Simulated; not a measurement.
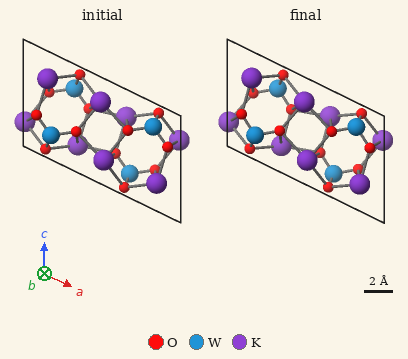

The structure of a crystal of K2WO4 (set up in C2/m) before (left) and after (right) a relaxation, at one scale.

The picture is a ball-and-stick view of the conventional cell (2 times the calculation's cell), seen along the b axis. Lengths and directions refer to the drawn axes.

The start goes back to a measured structure.

Computed with DFT, PAW plane waves, PBE.

The input:
```yaml
crystal:
  lattice:
    - [0.0, 6.19787, 0.0]
    - [6.289239, -3.098935, 0.0]
    - [3.359682, 0.0, -6.9006]
  atoms:
    - { symbol: O, position: [0.336, 0.672, 0.623] }
    - { symbol: O, position: [0.664, 0.328, 0.377] }
    - { symbol: W, position: [0.1755, 0.351, 0.7725] }
    - { symbol: W, position: [0.8245, 0.649, 0.2275] }
    - { symbol: O, position: [0.084, 0.168, 0.649] }
    - { symbol: O, position: [0.916, 0.832, 0.351] }
    - { symbol: O, position: [0.38, 0.282, 0.926] }
    - { symbol: O, position: [0.098, 0.718, 0.074] }
    - { symbol: O, position: [0.62, 0.718, 0.074] }
    - { symbol: O, position: [0.902, 0.282, 0.926] }
    - { symbol: K, position: [0.846, 0.692, 0.741] }
    - { symbol: K, position: [0.154, 0.308, 0.259] }
    - { symbol: K, position: [0.51, 0.02, 0.765] }
    - { symbol: K, position: [0.49, 0.98, 0.235] }
  symmetry: { tolerance: 0.0003 }
kpoints:
  mp_grid: { grid: [4, 4, 3], shift: [0, 0, 0] }
magnetization:
  spin_polarized: false
scf:
  occupations: { method: fermi_dirac }
  lower_state_search: "off"
hamiltonian:
  pseudopotentials: { kind: paw }
  xc: pbe
basis:
  ecutwfc: 420
  fft_grid_basis: typed
relax:
  max_steps: 80
  cell: { p_target: 0.0 }
output:
  forces: true
  stress: true
  eigenvalues: true
  populations: true
  elf: true
  write_potential: true
  volumetric_format: npy
  dos:
    e_range: [-12, 8]
    de: 0.05
    projected: { site_lists: { K: [K], O: [O], W: [W] } }
  bader: false
checkpoint:
  read: saved_state
```

Run as
```bash
dft run input.yaml --threads 2 --pin off --max-ram 3584MiB --backend cpu --events-out ev --progress --plain --runs-dir out
```

Question: Summarise the run.

Answer: The largest moves relative to the cell, 0.10 Å, are those of O5 and O6. O6 goes along [−1 0 −2]. By element the largest moves are O 0.10 Å, K 0.05 Å, W 0.02 Å. The volume changes by +0.6 %, with a 12.578 → 12.548 Å (−0.2 %), b 6.198 → 6.255 Å (+0.9 %), c 7.675 → 7.682 Å (+0.1 %), β 116.0° → 116.2°. Near-neighbour distances that change, for instance: O5–K11 2.759 → 2.826 Å, O1–K11 3.246 → 3.311 Å, O1–K13 2.840 → 2.899 Å, W3–K12 3.624 → 3.576 Å. Among the angles between lasting bonds that change: W4–O6–K12 138.1° → 132.8°, O1–W3–O5 117.2° → 112.1°, W4–O6–K11 127.6° → 131.9°. The space group stays C2/m (No. 12). After 6 accepted moves (8 points after the start) the energy has fallen by 15.4 meV per atom. Largest force component: 1.7 eV/Å at the start, 0.008 eV/Å at the end. The pressure goes from −2.21 to 0.00 GPa. At 2 points the geometry stayed and the basis and grid were re-selected for the new cell (energy shift of 0.2 meV per atom at most each time).

Cost: the run behind this (14 atoms in its input) took 1.8 min of wall time on 2 threads (processor not recorded). The program was a development build.
